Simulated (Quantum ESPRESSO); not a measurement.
Electronic-structure run, with input and output: SrB₆ (part 1 of 2)

System: SrB₆ (Pm-3m, 7 atoms in the cell).
Method: Kohn-Sham DFT of a periodic cell, LDA, GBRV 1.5 LDA, no spin polarisation (Quantum ESPRESSO 7.5).

The structure derives from an entry of the Crystallography Open Database.

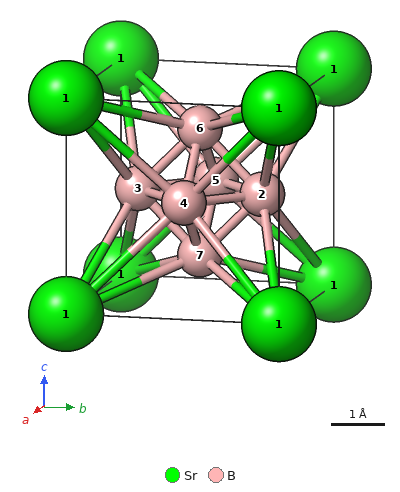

*The structure (ball-and-stick view of the cell of the calculation, seen slightly off an axis; atoms are numbered from 1 in the order of the input). An atom can appear more than once, as a periodic image.*

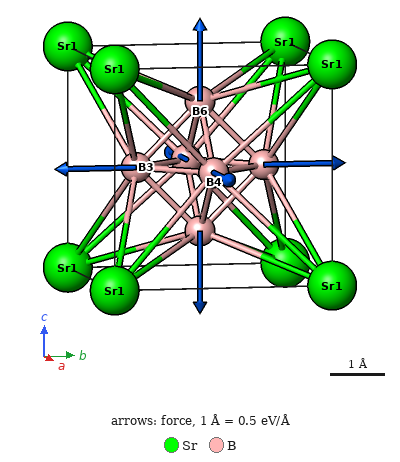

*Forces on the atoms as blue arrows (ball-and-stick view of the cell of the calculation, seen slightly off an axis; atoms are numbered from 1 in the order of the input).*

The largest act on all 6 B atoms (0.80 eV/Å). The geometry is not a stationary point of this energy.

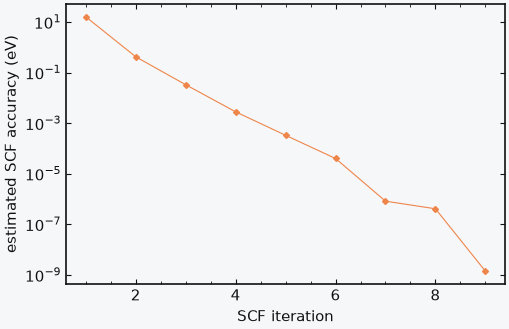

*Convergence of the self-consistent field: estimated SCF accuracy against the iteration.*

The field takes 9 iterations in all.

The input that produced these results follows, with the program's output.

Input
```
&CONTROL
  calculation = 'scf'
  prefix = 'pwscf'
  outdir = './tmp'
  pseudo_dir = './pseudo'
  tprnfor = .true.
  tstress = .true.
  disk_io = 'low'
/
&SYSTEM
  ibrav = 0
  nat = 7
  ntyp = 2
  ecutwfc = 45
  ecutrho = 360
  nbnd = 21
  occupations = 'smearing'
  smearing = 'fd'
  degauss = 0.00367493
/
&ELECTRONS
  conv_thr = 1.4d-09
  electron_maxstep = 120
  mixing_beta = 0.5
/
ATOMIC_SPECIES
Sr    87.6200 sr_lda_v1.uspp.F.UPF
B     10.8100 b_lda_v1.4.uspp.F.UPF
CELL_PARAMETERS angstrom
   4.1900000000    0.0000000000    0.0000000000
   0.0000000000    4.1900000000    0.0000000000
   0.0000000000    0.0000000000    4.1900000000
ATOMIC_POSITIONS crystal
Sr     0.0000000000    0.0000000000    0.0000000000
B      0.5000000000    0.7930000000    0.5000000000
B      0.5000000000    0.2070000000    0.5000000000
B      0.7930000000    0.5000000000    0.5000000000
B      0.2070000000    0.5000000000    0.5000000000
B      0.5000000000    0.5000000000    0.7930000000
B      0.5000000000    0.5000000000    0.2070000000
K_POINTS automatic
6 6 6 0 0 0
```

File bands.in
```
&CONTROL
  calculation = 'bands'
  prefix = 'pwscf'
  outdir = './tmp'
  pseudo_dir = './pseudo'
  disk_io = 'low'
  verbosity = 'high'
/
&SYSTEM
  ibrav = 0
  nat = 7
  ntyp = 2
  ecutwfc = 45
  ecutrho = 360
  nbnd = 21
  occupations = 'smearing'
  smearing = 'fd'
  degauss = 0.00367493
/
&ELECTRONS
  conv_thr = 1d-08
  electron_maxstep = 120
  mixing_beta = 0.5
  diago_full_acc = .true.
  startingwfc = 'random'
/
ATOMIC_SPECIES
Sr    87.6200 sr_lda_v1.uspp.F.UPF
B     10.8100 b_lda_v1.4.uspp.F.UPF
CELL_PARAMETERS angstrom
   4.1900000000    0.0000000000    0.0000000000
   0.0000000000    4.1900000000    0.0000000000
   0.0000000000    0.0000000000    4.1900000000
ATOMIC_POSITIONS crystal
Sr     0.0000000000    0.0000000000    0.0000000000
B      0.5000000000    0.7930000000    0.5000000000
B      0.5000000000    0.2070000000    0.5000000000
B      0.7930000000    0.5000000000    0.5000000000
B      0.2070000000    0.5000000000    0.5000000000
B      0.5000000000    0.5000000000    0.7930000000
B      0.5000000000    0.5000000000    0.2070000000
K_POINTS crystal
60
 0.0000000000  0.0000000000  0.0000000000 1
 0.0000000000  0.0714285714  0.0000000000 1
 0.0000000000  0.1428571429  0.0000000000 1
 0.0000000000  0.2142857143  0.0000000000 1
 0.0000000000  0.2857142857  0.0000000000 1
 0.0000000000  0.3571428571  0.0000000000 1
 0.0000000000  0.4285714286  0.0000000000 1
 0.0000000000  0.5000000000  0.0000000000 1
 0.0714285714  0.5000000000  0.0000000000 1
 0.1428571429  0.5000000000  0.0000000000 1
 0.2142857143  0.5000000000  0.0000000000 1
 0.2857142857  0.5000000000  0.0000000000 1
 0.3571428571  0.5000000000  0.0000000000 1
 0.4285714286  0.5000000000  0.0000000000 1
 0.5000000000  0.5000000000  0.0000000000 1
 0.4545454545  0.4545454545  0.0000000000 1
 0.4090909091  0.4090909091  0.0000000000 1
 0.3636363636  0.3636363636  0.0000000000 1
 0.3181818182  0.3181818182  0.0000000000 1
 0.2727272727  0.2727272727  0.0000000000 1
 0.2272727273  0.2272727273  0.0000000000 1
 0.1818181818  0.1818181818  0.0000000000 1
 0.1363636364  0.1363636364  0.0000000000 1
 0.0909090909  0.0909090909  0.0000000000 1
 0.0454545455  0.0454545455  0.0000000000 1
 0.0000000000  0.0000000000  0.0000000000 1
 0.0357142857  0.0357142857  0.0357142857 1
 0.0714285714  0.0714285714  0.0714285714 1
 0.1071428571  0.1071428571  0.1071428571 1
 0.1428571429  0.1428571429  0.1428571429 1
 0.1785714286  0.1785714286  0.1785714286 1
 0.2142857143  0.2142857143  0.2142857143 1
 0.2500000000  0.2500000000  0.2500000000 1
 0.2857142857  0.2857142857  0.2857142857 1
 0.3214285714  0.3214285714  0.3214285714 1
 0.3571428571  0.3571428571  0.3571428571 1
 0.3928571429  0.3928571429  0.3928571429 1
 0.4285714286  0.4285714286  0.4285714286 1
 0.4642857143  0.4642857143  0.4642857143 1
 0.5000000000  0.5000000000  0.5000000000 1
 0.4545454545  0.5000000000  0.4545454545 1
 0.4090909091  0.5000000000  0.4090909091 1
 0.3636363636  0.5000000000  0.3636363636 1
 0.3181818182  0.5000000000  0.3181818182 1
 0.2727272727  0.5000000000  0.2727272727 1
 0.2272727273  0.5000000000  0.2272727273 1
 0.1818181818  0.5000000000  0.1818181818 1
 0.1363636364  0.5000000000  0.1363636364 1
 0.0909090909  0.5000000000  0.0909090909 1
 0.0454545455  0.5000000000  0.0454545455 1
 0.0000000000  0.5000000000  0.0000000000 1
 0.5000000000  0.5000000000  0.0000000000 1
 0.5000000000  0.5000000000  0.0625000000 1
 0.5000000000  0.5000000000  0.1250000000 1
 0.5000000000  0.5000000000  0.1875000000 1
 0.5000000000  0.5000000000  0.2500000000 1
 0.5000000000  0.5000000000  0.3125000000 1
 0.5000000000  0.5000000000  0.3750000000 1
 0.5000000000  0.5000000000  0.4375000000 1
 0.5000000000  0.5000000000  0.5000000000 1
```

Run as:
```bash
OMP_NUM_THREADS=1 mpirun -n 2 pw.x -nk 2 -in pw.in > pw.out
OMP_NUM_THREADS=1 mpirun -n 2 pw.x -nk 2 -in bands.in > bands.out
```

Output
```
This program is part of the open-source Quantum ESPRESSO suite
     for quantum simulation of materials; please cite
         "P. Giannozzi et al., J. Phys.:Condens. Matter 21 395502 (2009);
         "P. Giannozzi et al., J. Phys.:Condens. Matter 29 465901 (2017);
         "P. Giannozzi et al., J. Chem. Phys. 152 154105 (2020);
          URL
     in publications or presentations arising from this work. More details at

     Message from routine setup:
     using ibrav=0 with symmetry is DISCOURAGED, use correct ibrav instead

     K-points division:     npool     =       2
     Subspace diagonalization in iterative solution of the eigenvalue problem:
     a serial algorithm will be used

     G-vector sticks info
     --------------------
     sticks:   dense  smooth     PW     G-vecs:    dense   smooth      PW
     Sum        1789     885    277                57363    20197    3407

     Using Slab Decomposition

     bravais-lattice index     =            0
     lattice parameter (alat)  =       7.9180  a.u.
     unit-cell volume          =     496.4079 (a.u.)^3
     number of atoms/cell      =            7
     number of atomic types    =            2
     number of electrons       =        28.00
     number of Kohn-Sham states=           21
     kinetic-energy cutoff     =      45.0000  Ry
     charge density cutoff     =     360.0000  Ry
     scf convergence threshold =      1.4E-09
     mixing beta               =       0.5000
     number of iterations used =            8  plain     mixing
     Exchange-correlation=  SLA  PZ   NOGX NOGC
                           (   1   1   0   0   0   0   0)

     celldm(1)=   7.917952  celldm(2)=   0.000000  celldm(3)=   0.000000
     celldm(4)=   0.000000  celldm(5)=   0.000000  celldm(6)=   0.000000

     crystal axes: (cart. coord. in units of alat)
               a(1) = (   1.000000   0.000000   0.000000 )
               a(2) = (   0.000000   1.000000   0.000000 )
               a(3) = (   0.000000   0.000000   1.000000 )

     reciprocal axes: (cart. coord. in units 2 pi/alat)
               b(1) = (  1.000000  0.000000  0.000000 )
               b(2) = (  0.000000  1.000000  0.000000 )
               b(3) = (  0.000000  0.000000  1.000000 )

     PseudoPot. # 1 for Sr read from file:
     sr_lda_v1.uspp.F.UPF
     Pseudo is Ultrasoft + core correction, Zval = 10.0
     Generated by new atomic code, or converted to UPF format
     Using radial grid of  883 points,  6 beta functions with:
                l(1) =   0
                l(2) =   0
                l(3) =   1
                l(4) =   1
                l(5) =   2
                l(6) =   2
     Q(r) pseudized with  6 coefficients,  rinner =    1.400   1.400   1.400
                                                       1.400   1.400

     PseudoPot. # 2 for B  read from file:
     b_lda_v1.4.uspp.F.UPF
     Pseudo is Ultrasoft + core correction, Zval =  3.0
     Generated by new atomic code, or converted to UPF format
     Using radial grid of  781 points,  4 beta functions with:
                l(1) =   0
                l(2) =   0
                l(3) =   1
                l(4) =   1
     Q(r) pseudized with  8 coefficients,  rinner =    1.100   1.100   1.100

     atomic species   valence    mass     pseudopotential
     Sr               10.00    87.62000     Sr( 1.00)
     B                 3.00    10.81000     B ( 1.00)

     48 Sym. Ops., with inversion, found

   Cartesian axes

     site n.     atom                  positions (alat units)
         1        Sr     tau(   1) = (   0.0000000   0.0000000   0.0000000  )
         2        B      tau(   2) = (   0.5000000   0.7930000   0.5000000  )
         3        B      tau(   3) = (   0.5000000   0.2070000   0.5000000  )
         4        B      tau(   4) = (   0.7930000   0.5000000   0.5000000  )
         5        B      tau(   5) = (   0.2070000   0.5000000   0.5000000  )
         6        B      tau(   6) = (   0.5000000   0.5000000   0.7930000  )
         7        B      tau(   7) = (   0.5000000   0.5000000   0.2070000  )

     number of k points=    20  Fermi-Dirac smearing, width (Ry)=  0.0037
                       cart. coord. in units 2pi/alat
        k(    1) = (   0.0000000   0.0000000   0.0000000), wk =   0.0092593
        k(    2) = (   0.0000000   0.0000000   0.1666667), wk =   0.0555556
        k(    3) = (   0.0000000   0.0000000   0.3333333), wk =   0.0555556
        k(    4) = (   0.0000000   0.0000000  -0.5000000), wk =   0.0277778
        k(    5) = (   0.0000000   0.1666667   0.1666667), wk =   0.1111111
        k(    6) = (   0.0000000   0.1666667   0.3333333), wk =   0.2222222
        k(    7) = (   0.0000000   0.1666667  -0.5000000), wk =   0.1111111
        k(    8) = (   0.0000000   0.3333333   0.3333333), wk =   0.1111111
        k(    9) = (   0.0000000   0.3333333  -0.5000000), wk =   0.1111111
        k(   10) = (   0.0000000  -0.5000000  -0.5000000), wk =   0.0277778
        k(   11) = (   0.1666667   0.1666667   0.1666667), wk =   0.0740741
        k(   12) = (   0.1666667   0.1666667   0.3333333), wk =   0.2222222
        k(   13) = (   0.1666667   0.1666667  -0.5000000), wk =   0.1111111
        k(   14) = (   0.1666667   0.3333333   0.3333333), wk =   0.2222222
        k(   15) = (   0.1666667   0.3333333  -0.5000000), wk =   0.2222222
        k(   16) = (   0.1666667  -0.5000000  -0.5000000), wk =   0.0555556
        k(   17) = (   0.3333333   0.3333333   0.3333333), wk =   0.0740741
        k(   18) = (   0.3333333   0.3333333  -0.5000000), wk =   0.1111111
        k(   19) = (   0.3333333  -0.5000000  -0.5000000), wk =   0.0555556
        k(   20) = (  -0.5000000  -0.5000000  -0.5000000), wk =   0.0092593

     Dense  grid:    57363 G-vectors     FFT dimensions: (  48,  48,  48)

     Smooth grid:    20197 G-vectors     FFT dimensions: (  36,  36,  36)

     Initial potential from superposition of free atoms

     starting charge      27.9715, renormalised to      28.0000

     negative rho (up, down):  6.427E-02 0.000E+00
     Starting wfcs are   37 randomized atomic wfcs

     Self-consistent Calculation

     iteration #  1     ecut=    45.00 Ry     beta= 0.50
     Davidson diagonalization with overlap
     ethr =  1.00E-02,  avg # of iterations =  3.0

     negative rho (up, down):  6.441E-02 0.000E+00

     total energy              =    -108.49011528 Ry
     estimated scf accuracy    <       1.14504899 Ry
```

Cost: the LDA band structure behind this (7 atoms in its input) took 42 s on 2 MPI ranks of AMD EPYC 7R43 (Zen 3). The host was shared, so the time is rough.
